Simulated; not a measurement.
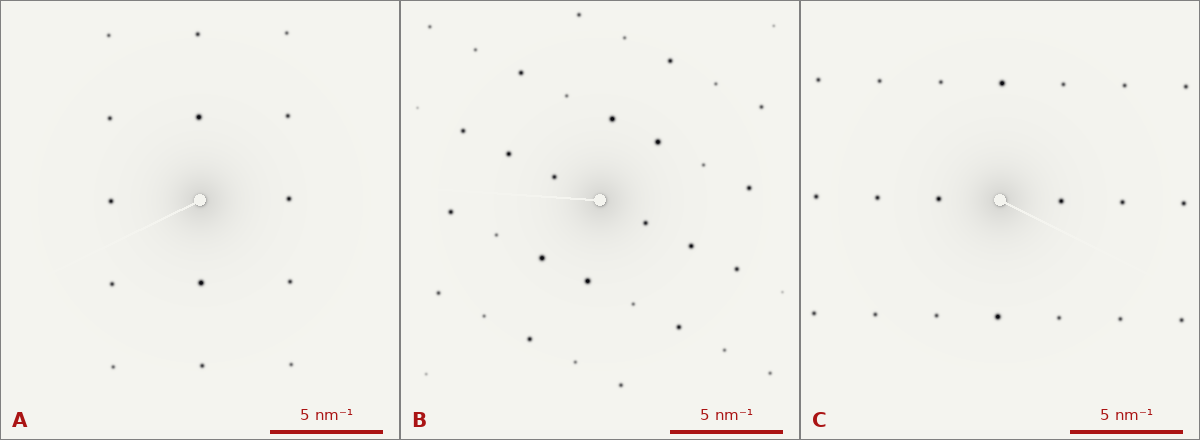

Kinematic electron diffraction patterns (200 kV, B = 0.5 Å², same scale, each along a low-index zone) of three structures of composition As, each relaxed at zero pressure with DFT PBE, scalar-relativistic, plane waves, PAW.

The structures (standard cells):
1. R-3m (No. 166), a = 3.806 Å, c = 10.881 Å (hexagonal axes), 6 atoms; started from a database entry (measured or computed)
2. Cmcm (No. 63), a = 2.852 Å, b = 8.697 Å, c = 3.690 Å, 4 atoms; generated start, possibly hypothetical
3. I4_1/amd (No. 141), a = 5.362 Å, c = 2.822 Å, 4 atoms; generated start, possibly hypothetical

Which pattern belongs to which structure, and along which zone?

Answer. A is structure 3 along [101] or an equivalent direction: rectangular net of 0 2 0 at d = 2.68 Å and 1 0 -1 at d = 2.50 Å, 90.0° apart (some points of this net are extinct or too weak to see). B is structure 2 along [001]: centred rectangular net of 0 2 0 at d = 4.35 Å and 1 1 0 at d = 2.71 Å, 71.8° apart. C is structure 1 along [210] or an equivalent direction: rectangular net of 0 0 3 at d = 3.63 Å and 1 -2 0 at d = 1.90 Å, 90.0° apart.

Rank the structures by their computed energy.

Answer. Structure 1 (R-3m, 22.75 Å³ an atom) is the lowest of these; structure 2 (Cmcm, 22.88 Å³ an atom) lies about 110 meV an atom higher; structure 3 (I4_1/amd, 20.28 Å³ an atom) lies about 230 meV an atom higher. These are static energies at 0 K; other structures, not shown, may lie lower still.

Timing: 3 timed runs behind this (PBE cell relaxation; inputs of 2 atoms) took 2.9 to 5.4 min of wall time each, on one thread (processor not recorded). The program was a development build.
